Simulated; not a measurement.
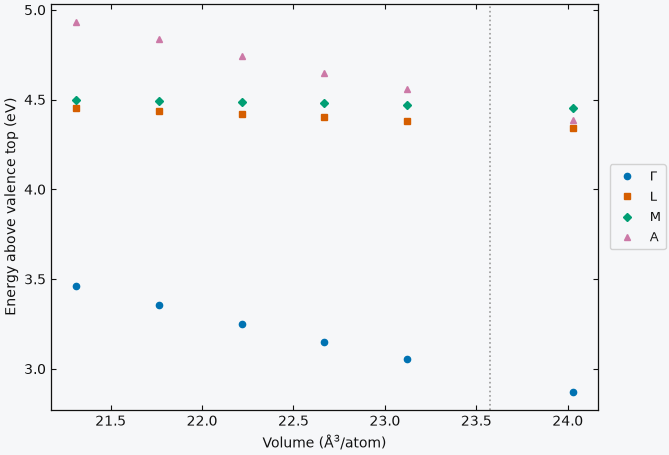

Lowest conduction level at each named k point, counted from the valence-band top at Γ. One run is left out (dotted line).

System: wurtzite MgS, space group P6_3mc, 4 atoms in the cell. The cell is scaled at fixed shape and fractional positions. At 22.67 Å³/atom, a = 4.035 Å, c = 6.432 Å (hexagonal axes). Method: LDA, built-in PAW, no spin polarisation, no spin-orbit coupling, 8×8×4 k mesh, 420 eV cutoff, Fermi-Dirac smearing of 0.05 eV.

| volume | Γ (eV) | L (eV) | M (eV) | A (eV) |
| --- | --- | --- | --- | --- |
| 21.31 Å³/atom | 3.46 | 4.45 | 4.50 | 4.93 |
| 21.76 Å³/atom | 3.35 | 4.44 | 4.49 | 4.84 |
| 22.22 Å³/atom | 3.25 | 4.42 | 4.49 | 4.74 |
| 22.67 Å³/atom | 3.15 | 4.40 | 4.48 | 4.65 |
| 23.12 Å³/atom | 3.05 | 4.38 | 4.47 | 4.56 |
| 24.03 Å³/atom | 2.87 | 4.34 | 4.45 | 4.38 |

> Fill in the row for 23.58 Å³/atom.

Fits through the other points against the logarithm of the volume give 2.96 eV at Γ, 4.36 eV at L, 4.46 eV at M and 4.47 eV at A (straight lines). The run itself gives 2.96, 4.36, 4.46 and 4.47 eV, within 0.01 eV of the estimates.

> Which of these conduction levels is lowest, and does that change?

The lowest is the one at Γ, over the whole range, so among these points the gap stays direct.

> What are the deformation potentials dE/d ln V?

Straight lines against ln V have slopes of −4.9 eV at Γ, −1.0 eV at L, −0.4 eV at M and −4.6 eV at A.

The PAW data sets were made with another functional. LDA, GGA and most meta-GGA functionals understate gaps. The usual form of MgS is rocksalt.

Wall times with 4 atoms in the input: LDA single point (6 runs), 1.9 to 2.9 s each on 2 threads of AMD EPYC 7R43 (Zen 3); LDA band structure, 16 s on one thread of Intel Xeon at 2.3 GHz. Launch command of the longest: `dft run input.yaml --threads 1 --pin off --max-ram 3584MiB --backend cpu --events-out ev --progress --plain --runs-dir out`. This isn't a like-for-like benchmark. The hosts were shared, and the program was a development build.
